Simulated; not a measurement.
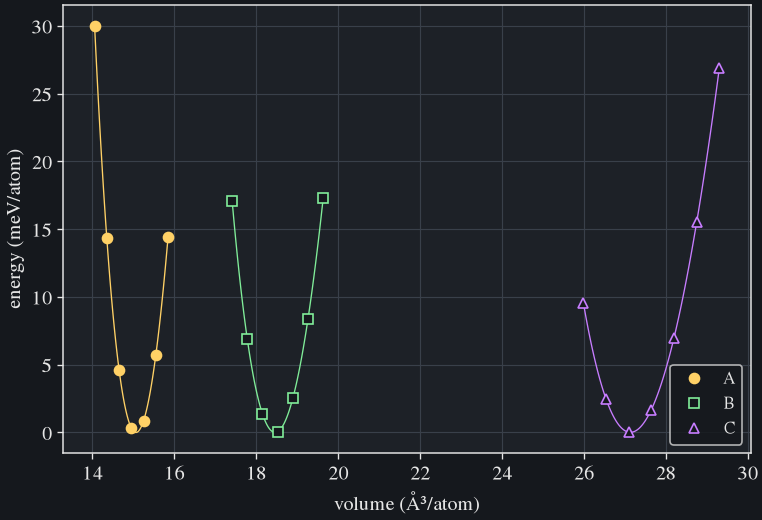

Plotted: energy against volume, with one curve for each element, for Ge, Si and Sn (all in space group I4_1/amd (No. 141)). The labels are replaced by letters.

Calculation: plane-wave DFT, no spin polarisation; energies at scaled volumes of the given cell, shape and fractions fixed, counted from the fit's minimum, third-order Birch-Murnaghan fit. Level: PBE0.

- occupations: Fermi–Dirac
- smearing width: 0.05 eV
- potentials: built-in PAW
- wave cutoff: 420 eV
- density cutoff: 1680 eV

Q: Which letter stands for which compound?

A: A: Si; B: Ge; C: Sn.

Keep in mind: coarse k mesh (Ge, Sn); the atomic fractions, and in a volume scan the shape, are frozen while scaling, which makes layered, chain and framework solids too stiff.

Time and hardware: 3 timed runs behind this (PBE0 equation of state; inputs of 2 atoms) needed 2.8 to 5.3 min of wall time each, on 2 threads of AMD EPYC 7R13 (Zen 3). The hosts were shared, so the times are rough. The program was a development build.
